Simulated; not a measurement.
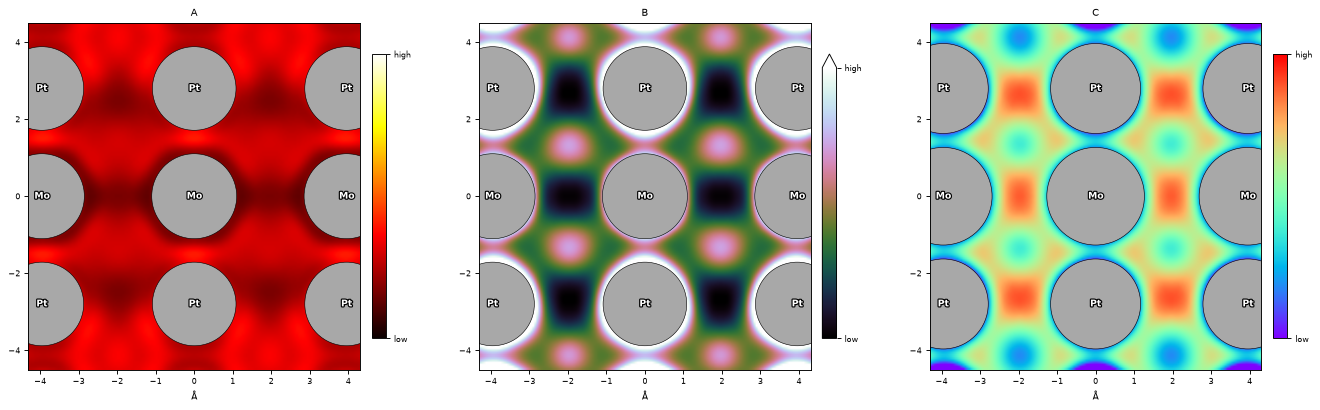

MoPt₂: 3 fields on the (100) plane of the conventional cell, with unlabelled colour scales. Grey discs cover the atomic cores.

Space group Immm; computed without spin polarisation.

Method: DFT r2SCAN, scalar-relativistic, plane waves, PAW.

Which field does each panel show? The fields are: electron localisation function, electrostatic potential energy of an electron and valence pseudo-density.

Panel A: electron localisation function. Panel B: valence pseudo-density. Panel C: electrostatic potential energy of an electron (low next to the atoms, rising into the space between them).

The r2SCAN single point behind this (6 atoms in its input) took 80 s of wall time on one thread of Arm Neoverse V2, with a peak memory of 0.9 GiB. The host was shared, and the program was a development build.
